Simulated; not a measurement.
System: SnO$_{2}$.

Input file:

```
crystal:
  lattice:
    - [4.78800392, 0.0, 0.0]
    - [0.0, 4.86658192, 0.0]
    - [0.0, 0.0, 3.24089789]
  atoms:
    - { symbol: Sn, position: [0.5, 0.5, 0.5] }
    - { symbol: Sn, position: [0.0, 0.0, 0.0] }
    - { symbol: O, position: [0.29185501, 0.321042, 0.0] }
    - { symbol: O, position: [0.79185501, 0.178958, 0.5] }
    - { symbol: O, position: [0.20814499, 0.821042, 0.5] }
    - { symbol: O, position: [0.70814499, 0.678958, 0.0] }
basis:
  ecutwfc: 420
kpoints:
  mp_grid: { grid: [6, 6, 8] }
hamiltonian:
  xc: pbe
scf:
  occupations: { method: gaussian, width: 0.02 }
output:
  forces: true
  stress: true
  eigenvalues: true
  write_density: true
  write_potential: true
  elf: true
  volumetric_format: npy
relax:
  adjacent_minimum: "off"
  f_tol: 0.01
  max_steps: 80
  cell: { stress_tol: 0.05 }
```

Command:

```sh
dft run input.yaml --threads 1 --pin off --max-ram 2560MiB --backend cpu --events-out ev --progress --plain --runs-dir out
```

Below, planes, directions and counts refer to the conventional cell (a = 4.83 Å, b = 4.83 Å, c = 3.24 Å, α = 90.00°, β = 90.00°, γ = 90.00°).

The fields are those of the run's last geometry, not of the input's.

Space group P4₂/mnm; a structure taken from a database or generated by program, which may or may not match a known phase.

Computed with an electronic-structure code, DFT PBE, scalar-relativistic, plane waves, PAW.

**What will maps of the valence pseudo-density and electron localisation function show?**

Sn–O (2.09 Å): ρ at the midpoint is about 0.61 e/Å³; the ELF peaks at about 0.80 in the valence shell of O, 0.6 Å from its nucleus, and is about 0.25 at the midpoint; no localised pair shows between them.

**Does the calculation make it a metal, or give it a gap?**

It is gapped, with a Kohn–Sham gap of 0.68 eV on the k-point mesh, an upper bound to the gap of this method.

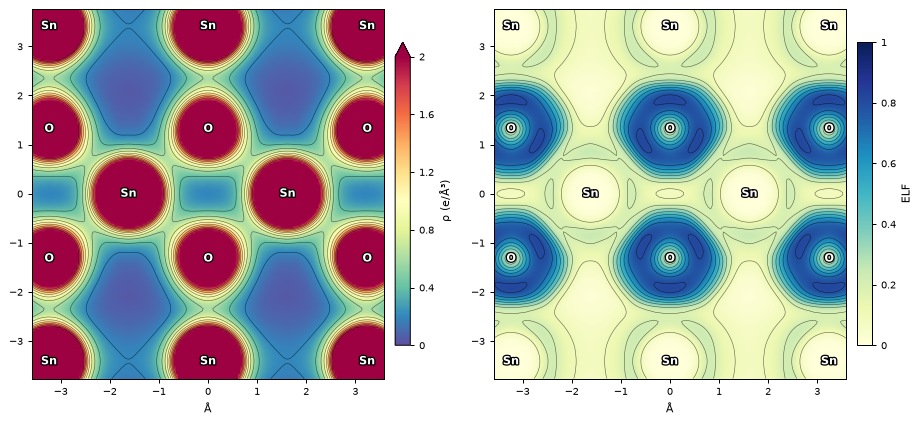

Computed valence pseudo-density and electron localisation function on the (110) plane of the conventional cell, in this order. 

Timing: a run of the PBE cell relaxation behind this (6 atoms in its input) took 82 s on one thread of Arm Neoverse V2, with a peak memory of 0.44 GiB. The host was shared with other jobs. The program was a development build.
